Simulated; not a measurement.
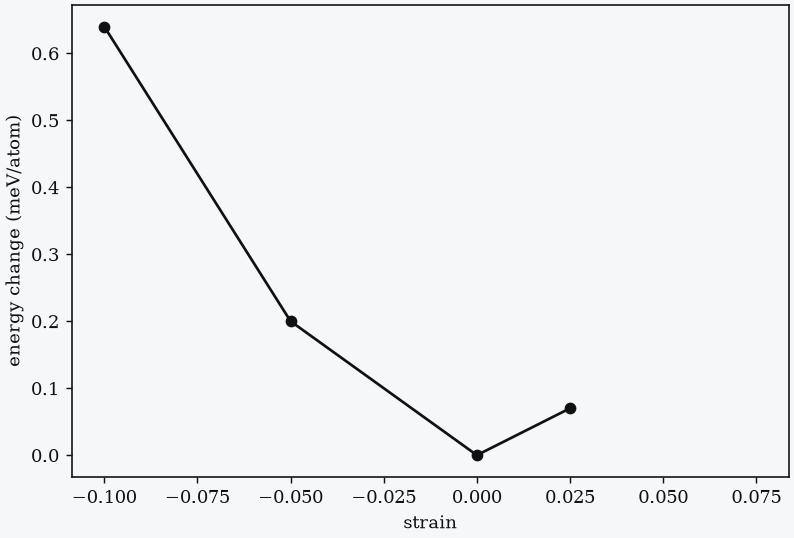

The figure shows the energy change against strain for BN, space group R3m (No. 160).

The given structure:
```xyz
2
Lattice="1.2511 0.7223 3.3729 -1.2511 0.7223 3.3729 0.0000 -1.4447 3.3729" Properties=species:S:1:pos:R:3 pbc="T T T"
B     0.0000    0.0000   10.1155
N     0.0000    0.0000    3.3672
```

Computed with an electronic-structure code: homogeneous strain of a crystal along one Voigt pattern with engineering shear, fractional coordinates fixed, by plane-wave density functional theory with PAW datasets, free energies less that of the undisturbed cell; scalar-relativistic. Level: PBE with D3(BJ), no spin polarisation.

| setting | value |
| --- | --- |
| wave cutoff | 420 eV |
| k mesh | 12×12×12 |
| occupations | Gaussian |
| smearing width | 0.05 eV |
| k shift | (0, 0, 0) (mesh steps) |
| start | as given |
| strain pattern | (0, 0, 0, 1, 0, 0) (xx yy zz yz xz xy with engineering shear) |

The point at strain 0.075 is left out of the plot. What does the calculation give there?

| strain | energy change (meV/atom) |
| --- | --- |
| 0.075 | 0.65 |

Caveats: reference crystal is not relaxed.

Run times: 5 of the runs behind this (PBE+D3(BJ) single point; inputs of 2 atoms) took 2.6 to 6.1 s of wall time each (median 6 s), on one thread (processor not recorded). Launch command: `dft run input.yaml --threads 1 --pin off --max-ram 1228MiB --backend cpu --events-out ev --progress --plain --runs-dir out`. The program was a development build.
